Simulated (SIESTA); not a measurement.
## Energy of HfO2 along an even scaling of the cell

System: HfO2 (P2₁/c, 12 atoms in the cell).
Method: Kohn-Sham DFT of a periodic cell, PBEsol, PseudoDojo 0.4 standard, converted to PSML, no spin polarisation (SIESTA 5.4.2).

The 7 runs differ only in the geometry, by an even scaling of the cell at fixed fractional positions. The structure derives from an entry of the Crystallography Open Database.

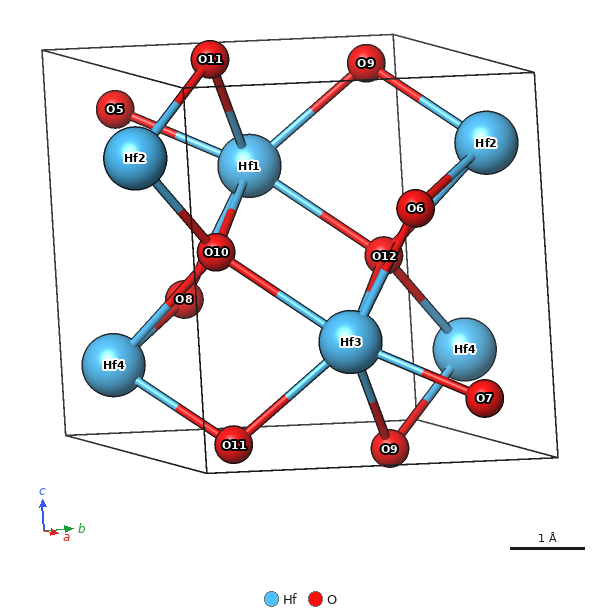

Figure 1. The structure of run 4 (ball-and-stick view of the cell of the calculation, seen slightly off an axis; atoms are numbered from 1 in the order of the input). An atom can appear more than once, as a periodic image.

**Input of run 4**
```
SystemName                      HfO2
SystemLabel                     HfO2
NumberOfSpecies                 2
NumberOfAtoms                   12
%block ChemicalSpeciesLabel
  1  72 Hf
  2   8 O
%endblock ChemicalSpeciesLabel

LatticeConstant                 1.0 Ang
%block LatticeVectors
     5.1180000000     0.0000000000     0.0000000000
     0.0000000000     5.1857000000     0.0000000000
    -0.8586630598     0.0000000000     5.2138671406
%endblock LatticeVectors
AtomicCoordinatesFormat         Fractional
%block AtomicCoordinatesAndAtomicSpecies
     0.2755000000     0.4603000000     0.7080000000  1  Hf
     0.7245000000     0.9603000000     0.7920000000  1  Hf
     0.7245000000     0.5397000000     0.2920000000  1  Hf
     0.2755000000     0.0397000000     0.2080000000  1  Hf
     0.0742000000     0.1684000000     0.8467000000  2  O
     0.9258000000     0.6684000000     0.6533000000  2  O
     0.9258000000     0.8316000000     0.1533000000  2  O
     0.0742000000     0.3316000000     0.3467000000  2  O
     0.4487000000     0.7419000000     0.9801000000  2  O
     0.5513000000     0.2419000000     0.5199000000  2  O
     0.5513000000     0.2581000000     0.0199000000  2  O
     0.4487000000     0.7581000000     0.4801000000  2  O
%endblock AtomicCoordinatesAndAtomicSpecies

%block kgrid.MonkhorstPack
    4   0   0  0.0
    0   4   0  0.0
    0   0   4  0.0
%endblock kgrid.MonkhorstPack
XC.Functional                   GGA
XC.Authors                      PBEsol
PAO.BasisSize                   DZP
PAO.EnergyShift                 0.003 Ry
Mesh.Cutoff                     800 Ry
OccupationFunction              FD
ElectronicTemperature           0.05 eV
MaxSCFIterations                120
SCF.MustConverge                false
SCF.Mixer.Method                Pulay
SCF.Mixer.Weight                0.25
SCF.Mixer.History               8
SCF.DM.Tolerance                5.0e-05
SCF.H.Tolerance                 1.0e-03 eV
WriteForces                     true
Charge.Mulliken                 end
%block PAO.Basis
  Hf 5
  n=5 0 2
    3.241 0.000
  n=6 0 2
    8.114 0.000
  n=5 1 2
    3.929 0.000
  n=6 1 1
    8.114
  n=5 2 2
    7.842 0.000
%endblock PAO.Basis
```

Command:
```bash
siesta < HfO2.fdf > HfO2.out 2>&1
```

Lattice vectors (Å) and fractional positions of run 4:
```
   5.118000    0.000000    0.000000
   0.000000    5.185700    0.000000
  -0.858663    0.000000    5.213867
Hf  0.275500  0.460300  0.708000
Hf  0.724500  0.960300  0.792000
Hf  0.724500  0.539700  0.292000
Hf  0.275500  0.039700  0.208000
O   0.074200  0.168400  0.846700
O   0.925800  0.668400  0.653300
O   0.925800  0.831600  0.153300
O   0.074200  0.331600  0.346700
O   0.448700  0.741900  0.980100
O   0.551300  0.241900  0.519900
O   0.551300  0.258100  0.019900
O   0.448700  0.758100  0.480100
```

Run 3 differs from it as follows:
```diff
-     5.1180000000     0.0000000000     0.0000000000
-     0.0000000000     5.1857000000     0.0000000000
-    -0.8586630598     0.0000000000     5.2138671406
+     5.0836499717     0.0000000000     0.0000000000
+     0.0000000000     5.1508955956     0.0000000000
+    -0.8529000468     0.0000000000     5.1788736893
```

**Results, with one run withheld**

| run | volume per atom (Å³) | free energy per atom, from the lowest run given (meV) | pressure (GPa) | gap on the mesh (eV) |
| --- | --- | --- | --- | --- |
| 1 | 10.840 | 38.96 | 18.28 | 4.05 |
| 2 | 11.070 | 17.40 | 11.81 | 3.99 |
| 3 | 11.301 | ? | ? | ? |
| 4 | 11.532 | 0.00 | 0.72 | 3.85 |
| 5 | 11.762 | 2.46 | −4.02 | 3.79 |
| 6 | 11.993 | 11.38 | −8.29 | 3.73 |
| 7 | 12.223 | 26.13 | −12.11 | 3.67 |

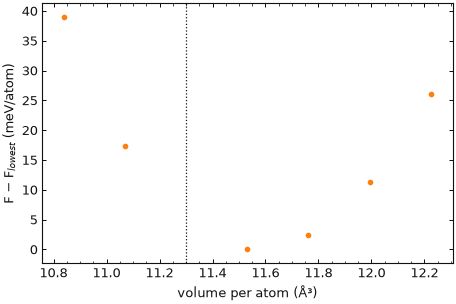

Figure 2. Free energy per atom of the runs given; the dotted line marks run 3.

Fit the runs given and predict run 3.

A cubic polynomial in V^(−2/3) (the Birch–Murnaghan form), fitted to the 6 runs given, misses them by at most 0.03 meV per atom. With x = V^(−2/3) − 0.19568 Å⁻², it reads F = −0.077532 + 129.9 x + 5.2329e+05 x² + 4.208e+05 x³ (meV per atom). At run 3 it gives 4.69 meV per atom, and the run itself gives 4.71. The slope of the fit gives a pressure −dF/dV of 5.95 GPa there, and the run prints 5.95 GPa. The fit has its minimum at 11.564 Å³ per atom, where V d²F/dV² gives 246 GPa. Cell shape and fractional positions are held, so this is the stiffness under even scaling; the relaxed bulk modulus wasn't computed. The gap on the mesh goes, without turning, from 4.05 eV in run 1 to 3.67 eV in run 7; run 3 has 3.92 eV. These are gaps of this functional on this mesh, which can miss the band edges; they aren't the measured gap.

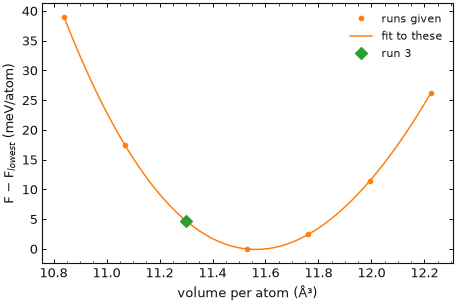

Figure 3. The fit and the withheld run.

**Some lines of the output (run 3)**
```
[...]
outcell: Cell volume (Ang**3)        :    135.6106
stepf: Fermi-Dirac step function
siesta: Etot    =     -9719.478516
siesta: FreeEng =     -9719.478516
        iscf     Eharris(eV)        E_KS(eV)     FreeEng(eV)     dDmax    Ef(eV) dHmax(eV)
siesta: E_KS(eV) =            -9746.9911
siesta: E_KS - E_eggbox =     -9746.9911
siesta: Etot    =     -9746.991114
siesta: FreeEng =     -9746.991114
siesta:         Fermi =      -5.311574
siesta: Cell volume =        135.610621 Ang**3
    Orbital volume contribution        =           8.388431 eV
```

Notes: Points of doubt noted for this run: mulliken charges mean little with such far-reaching orbitals. Spin–orbit coupling is left out, which matters for Hf. With a small basis of atomic orbitals these values can differ much from converged plane-wave results.

Time and hardware: 7 timed runs behind this (PBEsol single point; inputs of 12 atoms) took 3.8 to 4.6 min of wall time each (median 4.2 min), on one thread of Arm Neoverse V1. Launch command of the longest: `siesta HfO2.fdf > HfO2.out 2>&1`. The hosts were shared with other jobs, which can slow a run.
